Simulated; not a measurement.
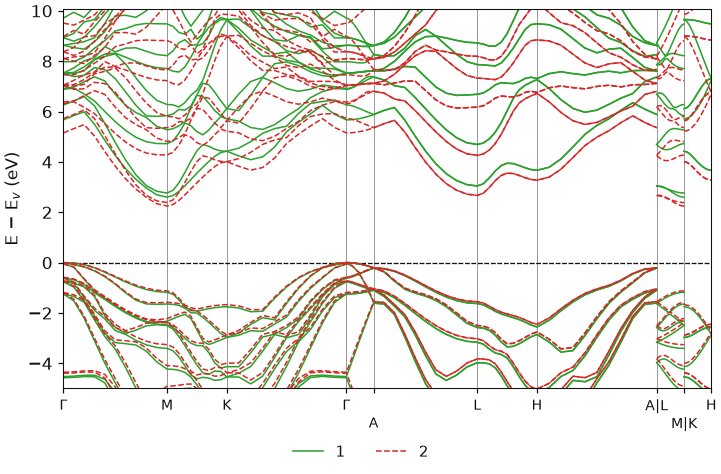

Band structures of SiC, space group P6_3mc (No. 186), 8 atoms in the cell (a = 3.076 Å, c = 10.071 Å (hexagonal axes)), by two methods on the same cell. Each is counted from its own valence-band top.

Question: Which curve is which? The methods: r2SCAN, RPBE.

Answer: 1 is r2SCAN; 2 is RPBE. r2SCAN gives a gap of 2.60 eV along the path and RPBE gives a gap of 2.25 eV along the path.

Settings. r2SCAN: built-in PAW, no spin polarisation, no spin-orbit coupling, 10×10×3 k mesh, 500 eV cutoff, Fermi-Dirac smearing of 0.05 eV. RPBE: built-in PAW, no spin polarisation, no spin-orbit coupling, 10×10×3 k mesh, 420 eV cutoff, Fermi-Dirac smearing of 0.05 eV.

The cell is at 7 GPa in RPBE and 0 GPa in r2SCAN. The PAW data sets were made with another functional. LDA, GGA and most meta-GGA functionals understate gaps. The cell is a database's computed one.

Wall times with 8 atoms in the input: RPBE band structure, 6.3 s; r2SCAN band structure, 13 s. They ran on 4 threads of Intel Xeon at 2.7 GHz. This isn't a like-for-like benchmark. The hosts were shared, so the times are rough. The program was a development build.
